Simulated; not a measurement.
## Pt16Te23: one change and its effect

System: Pt16Te23 (defect cell, 39 atoms in the cell, total charge +1).
Method of run A: DFT PBE, scalar-relativistic, plane waves, PAW, spin-polarised.

The structure derives from a Materials Project entry. Text and figures count atoms from 1; the logs count them from 0 in places.

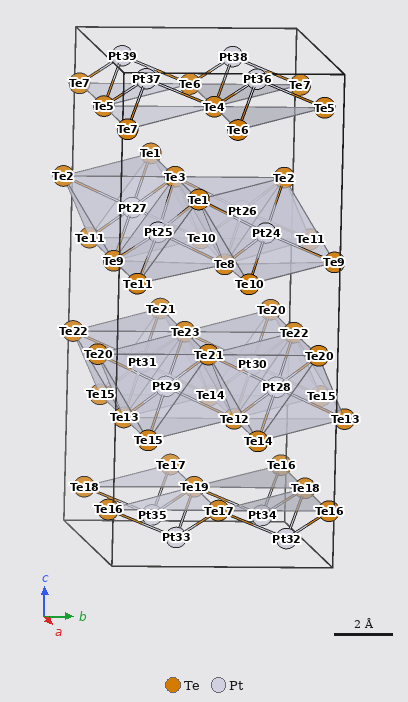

The structure (polyhedral view of the reduced cell, seen slightly off an axis; polyhedra are completed across the faces of the cell; atoms are numbered from 1 in the order of the input). An atom can appear more than once, as a periodic image.

### Input, run A
```yaml
crystal:
  lattice:
    - [6.957918, -4.017536, 0.0]
    - [6.957918, 4.017536, 0.0]
    - [-2.337081, 0.0, 17.762142]
  atoms:
    - { symbol: Te, position: [0.1250592456, 0.6193097284, 0.7329349042] }
    - { symbol: Te, position: [0.6194086842, 0.1247124191, 0.7328988441] }
    - { symbol: Te, position: [0.6198198882, 0.6193612217, 0.732953429] }
    - { symbol: Te, position: [0.4806399193, 0.4798498043, 0.8883468643] }
    - { symbol: Te, position: [0.482006136, 0.9797834095, 0.8878061774], spin: 0.2 }
    - { symbol: Te, position: [0.9802872194, 0.481460546, 0.8877622305], spin: 0.2 }
    - { symbol: Te, position: [0.9823077216, 0.9813883939, 0.8873896649], spin: 0.2 }
    - { symbol: Te, position: [0.4272186706, 0.4274788258, 0.5738512412] }
    - { symbol: Te, position: [0.4255898496, 0.9310903869, 0.5797301093], spin: 0.2 }
    - { symbol: Te, position: [0.9313620908, 0.4251289825, 0.5796868126], spin: 0.2 }
    - { symbol: Te, position: [0.9311664864, 0.9308757195, 0.5794394282], spin: 0.2 }
    - { symbol: Te, position: [0.3784096427, 0.3786688732, 0.2656061565] }
    - { symbol: Te, position: [0.3801787317, 0.8781655515, 0.266413561] }
    - { symbol: Te, position: [0.8780429411, 0.3803513347, 0.2664237525] }
    - { symbol: Te, position: [0.8771769049, 0.8775133138, 0.2668570976] }
    - { symbol: Te, position: [0.0191278803, 0.0186829934, 0.1130457429] }
    - { symbol: Te, position: [0.0192208639, 0.5193069937, 0.1126231723] }
    - { symbol: Te, position: [0.520140546, 0.0182910388, 0.1126267452] }
    - { symbol: Te, position: [0.5209554225, 0.5204159539, 0.1140793261] }
    - { symbol: Te, position: [0.07147421, 0.0715320051, 0.4230262553] }
    - { symbol: Te, position: [0.0750713938, 0.5696932398, 0.4233751892] }
    - { symbol: Te, position: [0.569576167, 0.0752316571, 0.4233940661] }
    - { symbol: Te, position: [0.5694294448, 0.5696081955, 0.4236427807] }
    - { symbol: Pt, position: [0.2783945919, 0.278170629, 0.6518214397], spin: 0.2 }
    - { symbol: Pt, position: [0.2785577936, 0.7660899629, 0.6516709572], spin: 0.2 }
    - { symbol: Pt, position: [0.7659932172, 0.2782549432, 0.6515635826], spin: 0.2 }
    - { symbol: Pt, position: [0.7754986884, 0.775044387, 0.6554735399] }
    - { symbol: Pt, position: [0.2246725839, 0.224780202, 0.3443455436] }
    - { symbol: Pt, position: [0.2245688641, 0.7258166398, 0.3443233185] }
    - { symbol: Pt, position: [0.7256760421, 0.2247826172, 0.3443488772] }
    - { symbol: Pt, position: [0.7251124853, 0.725318932, 0.347450858] }
    - { symbol: Pt, position: [0.1744053977, 0.173757269, 0.0424789146] }
    - { symbol: Pt, position: [0.1769115929, 0.6727681198, 0.0428145681] }
    - { symbol: Pt, position: [0.6733156748, 0.1763320583, 0.0428292529] }
    - { symbol: Pt, position: [0.6742670797, 0.6736174385, 0.0421700655] }
    - { symbol: Pt, position: [0.3254702006, 0.3249451797, 0.9591292617] }
    - { symbol: Pt, position: [0.3267098128, 0.8258932432, 0.9581588854] }
    - { symbol: Pt, position: [0.8265729251, 0.3260442551, 0.9581364904] }
    - { symbol: Pt, position: [0.8266632657, 0.8260567938, 0.9582183383] }
magnetization:
  spin_polarized: true
total_charge: 1
basis:
  ecutwfc: 420
  fft_grid_basis: typed
kpoints:
  mp_grid: { grid: [2, 2, 1] }
hamiltonian:
  xc: pbe
  pseudopotentials: { kind: paw }
scf:
  occupations: { method: gaussian, width: 0.05 }
output:
  forces: true
  stress: false
  eigenvalues: true
  bader: true
  write_density: true
  volumetric_format: npy
  populations: true
```

Launched with:
```bash
dft run input.yaml --threads 8 --pin off --max-ram 16384MiB --backend cpu --events-out ev --progress --plain --runs-dir out
```

Hardware: 8 threads of Intel Xeon (Granite Rapids), 32 GiB of memory available, shared host.

### Output, shortened to warnings, some set-up lines, iterations and results (run A)
```
WARN: the starting moments were not kept: the SCF closed with an absolute magnetisation of 7.6e-5 μB, where they sum to 1.8 μB in size (9 sites). That is at most 0.1 of that sum. Measured as dr2_m measures the in/out step, that magnetisation stands 5.4e-11 eV from none, at or under the dr2_threshold of 1.0e-7 eV: it is no larger than a step whose dr2_m would equal this threshold. The system may …
Basis set: ecut = 420 eV, 19463 PW (Γ), exchange–correlation on 108×108×240 points (8 copies of the dense FFT grid, shifted against one another)
Symmetry: 1 space group operations
k-points: 4
Initial density: superposition of atomic densities (chi_scale 0.1, normalization cell)
[...]
SCF iter   1: F=—  HF=-360936.591461 eV  |F-HF|=—  |Δ(HF+E_count)|=         —  Δρ=2.47e-2 (↑2.47e-2 ↓2.39e-2)  dr2=2.71e1  dr2_m=5.02e-2  M=0.314 μB ∫|m|=0.373 μB  β_m=0.30  …
SCF iter   2: F=—  HF=-360934.428610 eV  |F-HF|=—  |Δ(HF+E_count)|=    2.16e0  Δρ=1.60e-2 (↑1.60e-2 ↓1.54e-2)  dr2=1.48e1  dr2_m=2.52e-2  M=0.339 μB ∫|m|=0.374 μB  β_m=0.51  …
SCF iter   3: F=—  HF=-360933.316518 eV  |F-HF|=—  |Δ(HF+E_count)|=    1.11e0  Δρ=5.14e-3 (↑5.14e-3 ↓5.07e-3)  dr2=4.49e0  dr2_m=2.33e-3  M=0.269 μB ∫|m|=0.293 μB  β_m=0.75  …
SCF iter   4: F=—  HF=-360933.051857 eV  |F-HF|=—  |Δ(HF+E_count)|=   2.65e-1  Δρ=1.40e-3 (↑1.40e-3 ↓1.40e-3)  dr2=2.69e-1  dr2_m=1.81e-4  M=0.111 μB ∫|m|=0.122 μB  β_m=0.76  …
SCF iter   5: F=—  HF=-360933.037091 eV  |F-HF|=—  |Δ(HF+E_count)|=   1.48e-2  Δρ=7.95e-4 (↑7.71e-4 ↓7.95e-4)  dr2=1.53e-1  dr2_m=5.78e-5  M=0.067 μB ∫|m|=0.073 μB  β_m=0.82  …
[... 10 lines ...]
SCF iter  16: F=—  HF=-360933.037981 eV  |F-HF|=—  |Δ(HF+E_count)|=   5.33e-7  Δρ=2.71e-6 (↑2.61e-6 ↓2.71e-6)  dr2=2.72e-6  dr2_m=1.90e-10  M=-0.000 μB ∫|m|=0.000 μB  …
SCF iter  17: F=—  HF=-360933.037981 eV  |F-HF|=—  |Δ(HF+E_count)|=   4.63e-8  Δρ=1.38e-6 (↑1.38e-6 ↓1.31e-6)  dr2=1.09e-6  dr2_m=7.57e-11  M=-0.000 μB ∫|m|=0.000 μB  …
SCF iter  18: F=—  HF=-360933.037981 eV  |F-HF|=—  |Δ(HF+E_count)|=   7.48e-8  Δρ=7.56e-7 (↑7.56e-7 ↓7.27e-7)  dr2=1.03e-7  dr2_m=6.62e-11  M=-0.000 μB ∫|m|=0.000 μB  …
SCF iter  19: F=-360933.037981 eV  HF=-360933.037981 eV  |F-HF|=1.32e-8  |Δ(HF+E_count)|=   3.56e-8  Δρ=4.77e-7 (↑4.77e-7 ↓4.77e-7)  dr2=2.83e-8  dr2_m=2.76e-11  M=-0.000 μB …
SCF 1 converged in 19 iterations: F = -360933.037981 eV  dr2 = 2.83e-8
WARN: the starting moments were not kept: the SCF closed with an absolute magnetisation of 7.6e-5 μB, where they sum to 1.8 μB in size (9 sites). That is at most 0.1 of that sum. Measured as dr2_m measures the in/out step, that magnetisation stands 5.4e-11 eV from none, at or under the …
SCF converged after 19 iterations
Magnetization: -0.0001 μB (327.5000 up, 327.5000 down)
Absolute magnetization: 0.0001 μB (∫|ρ↑−ρ↓|, with the PAW one-centre terms)
Spin contamination: 0.0000 ħ² per cell (⟨S²⟩ above its minimum at these occupations)
[...]
```

Run B used a changed input.

### The two runs side by side

| quantity | run A | run B |
| --- | --- | --- |
| outcome | converged | converged |
| free energy per atom (eV) | −9254.6933 | −9254.3692 |
| energy per atom, smearing taken to zero (eV) | −9254.6927 | −9254.3686 |
| net moment of the cell (μB) | 0.00 | 0.00 |
| absolute moment of the cell (μB) | 0.00 | 0.00 |
| largest force (eV/Å) | 0.088 | 0.024 |
| SCF iterations | 19 | 19 |
| irreducible k-points | 4 | 4 |
| plane waves at Γ | 19463 | 19463 |
| wall time (shared host) | 68 s | 71 s |

What was changed in the input?

The change (lines with − go, lines with + come):
```diff
-total_charge: 1
```

The total energies belong to different systems, so their difference says nothing on which is more stable or more accurate. The largest force goes from 0.088 to 0.024 eV/Å. A charged cell is computed with a uniform neutralising background, so its energy and pressure depend on the cell and aren't those of a real crystal. The number of SCF iterations is the same.

### Output, shortened to warnings, some set-up lines, iterations and results (run B)
```
WARN: the starting moments were not kept: the SCF closed with an absolute magnetisation of 1.2e-4 μB, where they sum to 1.8 μB in size (9 sites). That is at most 0.1 of that sum. Measured as dr2_m measures the in/out step, that magnetisation stands 1.5e-10 eV from none, at or under the dr2_threshold of 1.0e-7 eV: it is no larger than a step whose dr2_m would equal this threshold. The system may …
Basis set: ecut = 420 eV, 19463 PW (Γ), exchange–correlation on 108×108×240 points (8 copies of the dense FFT grid, shifted against one another)
Symmetry: 1 space group operations
k-points: 4
Initial density: superposition of atomic densities (chi_scale 0.1, normalization cell)
[...]
SCF iter   1: F=—  HF=-360924.777644 eV  |F-HF|=—  |Δ(HF+E_count)|=         —  Δρ=2.66e-2 (↑2.66e-2 ↓2.58e-2)  dr2=2.52e1  dr2_m=4.98e-2  M=0.288 μB ∫|m|=0.354 μB  β_m=0.30  …
SCF iter   2: F=—  HF=-360921.762680 eV  |F-HF|=—  |Δ(HF+E_count)|=    3.01e0  Δρ=1.65e-2 (↑1.65e-2 ↓1.60e-2)  dr2=1.02e1  dr2_m=2.55e-2  M=0.286 μB ∫|m|=0.331 μB  β_m=0.48  …
SCF iter   3: F=—  HF=-360920.617980 eV  |F-HF|=—  |Δ(HF+E_count)|=    1.14e0  Δρ=5.53e-3 (↑5.53e-3 ↓5.46e-3)  dr2=3.11e0  dr2_m=2.93e-3  M=0.227 μB ∫|m|=0.245 μB  β_m=0.74  …
SCF iter   4: F=—  HF=-360920.430123 eV  |F-HF|=—  |Δ(HF+E_count)|=   1.88e-1  Δρ=1.71e-3 (↑1.71e-3 ↓1.67e-3)  dr2=2.20e-1  dr2_m=4.67e-5  M=0.115 μB ∫|m|=0.122 μB  β_m=0.71  …
SCF iter   5: F=—  HF=-360920.400047 eV  |F-HF|=—  |Δ(HF+E_count)|=   3.01e-2  Δρ=6.90e-4 (↑6.81e-4 ↓6.90e-4)  dr2=1.12e-1  dr2_m=2.92e-5  M=0.082 μB ∫|m|=0.086 μB  β_m=0.80  …
[... 10 lines ...]
SCF iter  16: F=—  HF=-360920.398084 eV  |F-HF|=—  |Δ(HF+E_count)|=   6.90e-8  Δρ=1.47e-6 (↑1.47e-6 ↓1.40e-6)  dr2=7.25e-7  dr2_m=2.04e-10  M=-0.000 μB ∫|m|=0.000 μB  …
SCF iter  17: F=—  HF=-360920.398084 eV  |F-HF|=—  |Δ(HF+E_count)|=   2.62e-8  Δρ=1.57e-6 (↑1.56e-6 ↓1.57e-6)  dr2=3.72e-7  dr2_m=6.78e-11  M=-0.000 μB ∫|m|=0.000 μB  …
SCF iter  18: F=—  HF=-360920.398084 eV  |F-HF|=—  |Δ(HF+E_count)|=   1.50e-8  Δρ=8.49e-7 (↑8.24e-7 ↓8.49e-7)  dr2=1.99e-7  dr2_m=5.64e-11  M=-0.000 μB ∫|m|=0.000 μB  …
SCF iter  19: F=-360920.398084 eV  HF=-360920.398084 eV  |F-HF|=6.25e-8  |Δ(HF+E_count)|=   5.65e-9  Δρ=4.07e-7 (↑3.93e-7 ↓4.07e-7)  dr2=7.24e-8  dr2_m=2.62e-11  M=-0.000 μB …
SCF 1 converged in 19 iterations: F = -360920.398084 eV  dr2 = 7.24e-8
WARN: the starting moments were not kept: the SCF closed with an absolute magnetisation of 1.2e-4 μB, where they sum to 1.8 μB in size (9 sites). That is at most 0.1 of that sum. Measured as dr2_m measures the in/out step, that magnetisation stands 1.5e-10 eV from none, at or under the …
SCF converged after 19 iterations
Magnetization: -0.0001 μB (327.9999 up, 328.0001 down)
Absolute magnetization: 0.0001 μB (∫|ρ↑−ρ↓|, with the PAW one-centre terms)
Spin contamination: 0.0000 ħ² per cell (⟨S²⟩ above its minimum at these occupations)
[...]
```

For both runs: Warnings: starting moments were lost or changed. Spin–orbit coupling is left out, which matters for Pt. For run A: The cell is charged and computed with a neutralising background, so its energy and pressure depend on the cell and aren't those of a real crystal.
